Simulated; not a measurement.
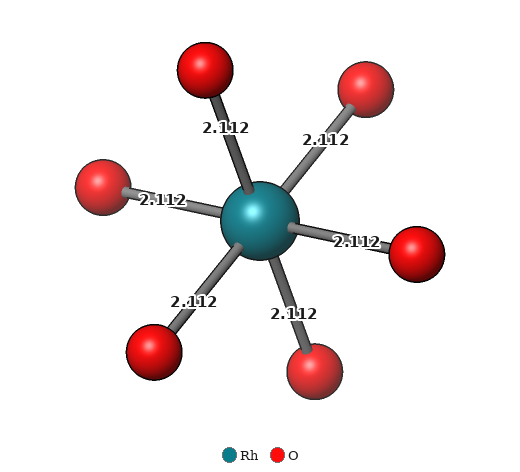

The surroundings of site Rh1 (at 0.000, 0.000, 0.000) in LiRhO2 (R-3m, No. 166), with bond lengths in Å.

Origin of the cell: a calculation's input that goes back to an entry of the Crystallography Open Database (an earlier step may have relaxed or displaced it).

```
Li Rh O
1.0
     3.02000    0.00000    0.00000
    -1.51000    2.61540    0.00000
     0.00000    0.00000   14.30001
Li Rh O
3 3 6
Cartesian
  0.0000 1.7436 2.3833
  0.0000 0.0000 7.1500
  1.5100 0.8718 11.9167
  0.0000 0.0000 0.0000
  1.5100 0.8718 4.7667
  0.0000 1.7436 9.5333
  0.0000 0.0000 3.5750
  1.5100 0.8718 1.1917
  1.5100 0.8718 8.3417
  0.0000 1.7436 5.9583
  0.0000 1.7436 13.1083
  0.0000 0.0000 10.7250
```

Bond valence s = exp((R0 − d)/b), R0 fitted to published crystal structures with b = 0.37 Å; R0 in Å: Rh3+–O 1.793.

> Calculate the bond-valence sum of Rh1 from the bonds drawn.

6 × 0.422 = 2.53 v.u., against a formal valence of 3: underbonded (bonds long for this ion) by 0.47.

Further R0 (Å): Li+–O 1.449.

> And over the whole structure?

```csv
site,"x, y, z",formal valence,bond-valence sum,difference
Li1,"0.333, 0.667, 0.167",+1,1.02,0.02
Rh1,"0.000, 0.000, 0.000",+3,2.60,-0.40
O1,"0.000, 0.000, 0.250",−2,1.81,-0.19
```

These sums include all anions within 5 Å. The global instability index (root mean square of the differences over all atoms) is 0.24 v.u.: above 0.2, which by the usual rule of thumb marks a strained structure, or a parameter that doesn't suit the bond. The cell was not relaxed for this table, and a volume that is off by a few per cent shifts all sums together.

The run behind this (4 atoms in its input) took 3.3 min of wall time on one thread of Arm Neoverse V1, with a peak memory of 1.8 GiB. Launch command: `dft run input.yaml --threads 1 --pin off --max-ram 3072MiB --backend cpu --events-out ev --progress --plain --runs-dir out`. The host was shared, and the program was a development build.
